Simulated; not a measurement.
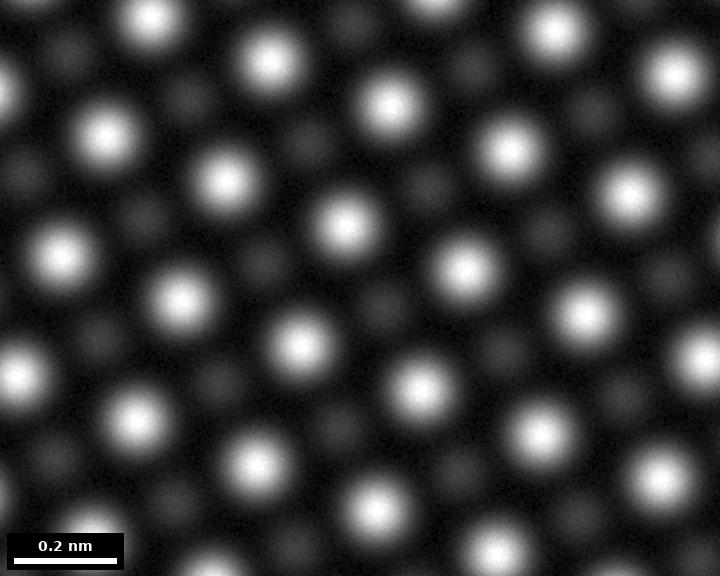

HAADF-like image of a crystal. The image is simulated as a sum over atoms of Z^1.7, blurred by a 0.81 Å probe (no channelling). The probe carries 25 % of its weight in a tail 2.5 times as wide. The display is stretched by a gamma of 0.65; percentages refer to the linear signal. Shot noise was added.

### Give the net of the columns and its spacings.

The pattern repeats on a square net with a repeat of 2.5 Å.

### What is the plane group of the image?

p4mm: fourfold points with mirror lines through them along the axes and the diagonals.

### How many columns does the smallest repeating cell hold, and how many levels of brightness?

2 columns in the primitive cell of 6.2 Å², with 2 levels of brightness (about 100, 10 % of the brightest, counted from the darkest point).

The crystal is ZrO$_{2}$ (Fm-3m, No. 225) seen along [001]. Model: coordinates from a relaxation (final pressure about 20 GPa) with DFT, PAW plane waves, r2scan.

Cost: the run behind this (3 atoms in its input) needed 18 s (wall time) on 2 threads of Arm Neoverse V2. Launch command: `dft run input.yaml --threads 2 --pin off --max-ram 3584MiB --backend cpu --events-out ev --progress --plain --runs-dir out`. The host was shared with other jobs. The program was a development build.
